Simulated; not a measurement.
Single-point calculation of B6N6Cl (part 1 of 3)

B6N6Cl (slab, 13 atoms in the cell), computed with DFT PBEsol, scalar-relativistic, plane waves, PAW, PAW set soft_1, spin-polarised.

The structure derives from a Materials Project entry. Figures and captions count atoms from 1; the log counts them from 0 in places.

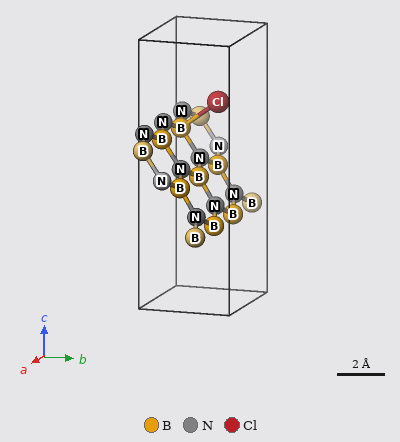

The structure as given in the input (ball-and-stick view of the cell of the calculation, with the vacuum cut short, seen slightly off an axis; neighbours outside the cell are drawn fainter). An atom can appear more than once, as a periodic image.

Input file:
```yaml
crystal:
  lattice:
    - [5.0085698623, 0.0, 0.0]
    - [0.0, 4.1595349811, 0.0]
    - [0.0, 0.0, 21.1331634959]
  atoms:
    - { symbol: B, position: [0.25, 0.7284967927, 0.1892759691] }
    - { symbol: B, position: [0.75, 0.7284967927, 0.1892759691] }
    - { symbol: "N", position: [0.0, 0.6380607127, 0.2184359631] }
    - { symbol: "N", position: [0.5, 0.6380607127, 0.2184359631] }
    - { symbol: B, position: [0.0, 0.4570291918, 0.276807335] }
    - { symbol: B, position: [0.5, 0.4570291918, 0.276807335] }
    - { symbol: "N", position: [0.25, 0.363755641, 0.3027804551] }
    - { symbol: "N", position: [0.75, 0.363755641, 0.3027804551] }
    - { symbol: B, position: [0.25, 0.1532159848, 0.3628676453] }
    - { symbol: B, position: [0.75, 0.1532159848, 0.3628676453] }
    - { symbol: "N", position: [0.0, 0.06462585, 0.3848531006] }
    - { symbol: "N", position: [0.5, 0.06462585, 0.3848531006] }
    - { symbol: Cl, position: [0.25, 0.56462585, 0.4227082944], spin: 1.0 }
basis:
  ecutwfc: 420
kpoints:
  mp_grid: { grid: [6, 7, 1] }
hamiltonian:
  xc: pbesol
  pseudopotentials: { kind: paw, paw: { folder: soft_1 } }
scf:
  occupations: { method: gaussian, width: 0.05 }
output:
  forces: true
  eigenvalues: true
  populations: true
magnetization:
  spin_polarized: true
efield:
  axis: 3
  dipole_correction: true
  ramp_width: 0.04
```

Launch command:
```bash
dft run input.yaml --threads 1 --pin off --max-ram 3072MiB --backend cpu --events-out ev --progress --plain --runs-dir out
```

Output:
```
Warning: [file] the record states the generating functional pbe (its physics header spells it `PBE`), which answers neither for hamiltonian.xc's functional nor for the pbesol family's — results may be inconsistent (PPs are generated against a specific XC)
Warning: [file] the record states the generating functional pbe (its physics header spells it `PBE`), which answers neither for hamiltonian.xc's functional nor for the pbesol family's — results may be inconsistent (PPs are generated against a specific XC)
Warning: [file] the record states the generating functional pbe (its physics header spells it `PBE`), which answers neither for hamiltonian.xc's functional nor for the pbesol family's — results may be inconsistent (PPs are generated against a specific XC)
Engine: dft, aarch64-unknown-linux-gnu
Pseudopotentials: kind: paw
Pseudopotential: B, paw, valence charge 3, recommended cutoff 420 eV (normal), [file]
Pseudopotential: N, paw, valence charge 5, recommended cutoff 420 eV (normal), [file]
Pseudopotential: Cl, paw, valence charge 7, recommended cutoff 420 eV (normal), [file]
Functional definition: PBEsol
  exchange = pbesol_x
  correlation = pbesol_c
Crystal: 13 atoms, lattice volume = 440.274 Å³
Basis set: ecut = 420 eV, 8563 PW (Γ), exchange–correlation on 72×60×288 points (8 copies of the dense FFT grid, shifted against one another)
Bands: 41, of which v1, the nominal top of the filled ones, is band 28 counted from 1 (27 counted from 0)
Symmetry: 2 space group operations
k-points: 16 of 42 (time reversal used)
Non-local potential: B, projectors of the file, l = 0: 2, l = 1: 2, l = 2: 1
Non-local potential: N, projectors of the file, l = 0: 2, l = 1: 2, l = 2: 1
Non-local potential: Cl, projectors of the file, l = 0: 2, l = 1: 2, l = 2: 1
PAW form: soft (Blöchl's): semilocal exchange-correlation on the pseudo side does not see the compensation charge
PAW frozen core: B, regenerated for the run's functional, and the local potential with it (the file was generated under x = pbe(κ = 0.804, μ = 0.2195149727645171), c = pbe(β = 0.06672455060314922))
PAW frozen core: N, regenerated for the run's functional, and the local potential with it (the file was generated under x = pbe(κ = 0.804, μ = 0.2195149727645171), c = pbe(β = 0.06672455060314922))
PAW frozen core: Cl, regenerated for the run's functional, and the local potential with it (the file was generated under x = pbe(κ = 0.804, μ = 0.2195149727645171), c = pbe(β = 0.06672455060314922))
PAW one-centre angular grid: B, 110 points (default); XC on 64 Gauss nodes
PAW one-centre angular grid: N, 110 points (default); XC on 64 Gauss nodes
PAW one-centre angular grid: Cl, 110 points (default); XC on 64 Gauss nodes
Initial density: superposition of atomic densities (neutral atoms: chi_scale 0, normalization atom)
Starting moments: Σ|m| = 1 μB on 1 of 13 sites
Initial wavefunctions: pseudopotential atomic-orbital guess
Functional: x = pbesol(κ = 0.804, μ = 0.12345679012345678), c = pbesol(β = 0.046)
```

Time and hardware: a run of the PBEsol single point behind this (13 atoms in its input) took 7 min of wall time on one thread of Arm Neoverse N1, with a peak memory of 0.81 GiB. The host was shared, and the program was a development build.
